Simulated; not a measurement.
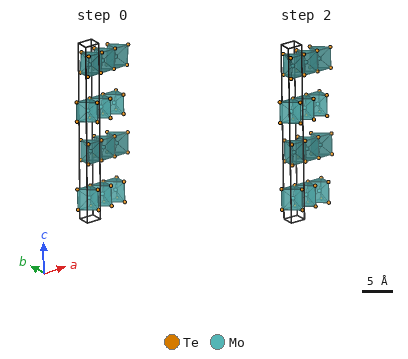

The structure of a crystal of Te₂Mo (set up in P1) (coarse preliminary run) before (left) and after (right) a relaxation, at one scale.

The picture is a polyhedral view of the cell of the calculation, reduced to other axes, repeated 3 × 1 × 1 with one cell outlined, seen slightly off an axis. Lengths and directions refer to the drawn axes.

The calculation used an electronic-structure code, DFT PBE, scalar-relativistic, plane waves, PAW.

Input file:
```yaml
crystal:
  lattice:
    - [3.563684969, -0.0224483642, 0.0189806513]
    - [-1.8012833382, 3.068770426, 0.0450483368]
    - [0.1623452315, 0.5386445577, 30.6115115315]
  atoms:
    - { symbol: Te, position: [0.3147317373, 0.6530286064, 0.3187826344] }
    - { symbol: Te, position: [0.3197148306, 0.6494295611, 0.8169541307] }
    - { symbol: Te, position: [0.6857102106, 0.358989598, 0.066494666] }
    - { symbol: Te, position: [0.6593957652, 0.3383816684, 0.568115532] }
    - { symbol: Te, position: [0.3244800677, 0.6601857295, 0.4328740243] }
    - { symbol: Te, position: [0.3941449327, 0.6841542499, 0.9321881512] }
    - { symbol: Te, position: [0.653180345, 0.3507837877, 0.1823913176] }
    - { symbol: Te, position: [0.6473133098, 0.3105868344, 0.6790479564] }
    - { symbol: Mo, position: [0.3533554548, 0.6748664455, 0.128378494] }
    - { symbol: Mo, position: [0.3161940537, 0.6540622246, 0.6250005996] }
    - { symbol: Mo, position: [0.6658836198, 0.3266236172, 0.3785841886] }
    - { symbol: Mo, position: [0.6658956729, 0.3389076772, 0.8711883053] }
basis:
  ecutwfc: 420
kpoints:
  mp_grid: { grid: [6, 6, 1] }
hamiltonian:
  xc: pbe
scf:
  occupations: { method: gaussian, width: 0.1 }
  lower_state_search: "off"
output:
  forces: true
  stress: true
  eigenvalues: true
relax:
  adjacent_minimum: "off"
  f_tol: 0.025
  max_steps: 60
  cell: { stress_tol: 0.25 }
```

Command:
```bash
dft run input.yaml --threads 1 --pin off --max-ram 2560MiB --backend cpu --events-out ev --progress --plain --runs-dir out
```

What changed between the two?

Answer. The run was cut off at its time limit before the relaxation converged, so the last structure is only a point on the way. The atom that moves furthest relative to the cell is Te8 (0.18 Å along [1 1 1]). By element the largest moves are Te 0.18 Å, Mo 0.08 Å. The drawn cell changes as follows: a 3.520 → 3.551 Å (+0.9 %), b 3.559 → 3.550 Å (−0.3 %), c 30.617 → 30.484 Å (−0.4 %), α 88.6° → 89.7°, β 87.9° → 89.7°, γ 60.5° → 60.0°; the volume changes by −0.2 %. Some distances before and after: Te6–Mo12 2.948 → 2.736 Å, Te7–Mo9 2.531 → 2.734 Å, Te2–Mo12 2.569 → 2.734 Å, Te5–Mo11 2.584 → 2.736 Å. Bond angles that change, for instance: Te2–Mo12–Te6 129.3° → 136.0°, Mo12–Te2–Mo12 86.8° → 81.0°, Te2–Mo12–Te2 86.8° → 81.0°. The space group stays P1 (No. 1). The energy falls by 91.4 meV per atom in 2 geometry steps. The largest force component goes from 2.9 to 0.032 eV/Å. Pressure: 4.96 GPa at the start and 0.16 GPa at the end.

Limits of the set-up: without a dispersion correction the spacing of layers or molecules that only dispersion holds together is unreliable.

Run time: a run of the PBE cell relaxation behind this (12 atoms in its input) was stopped at its time limit after 8.3 min of wall time on one thread of Arm Neoverse V1, with a peak memory of 0.98 GiB. The host was shared, so the time is rough. The program was a development build.
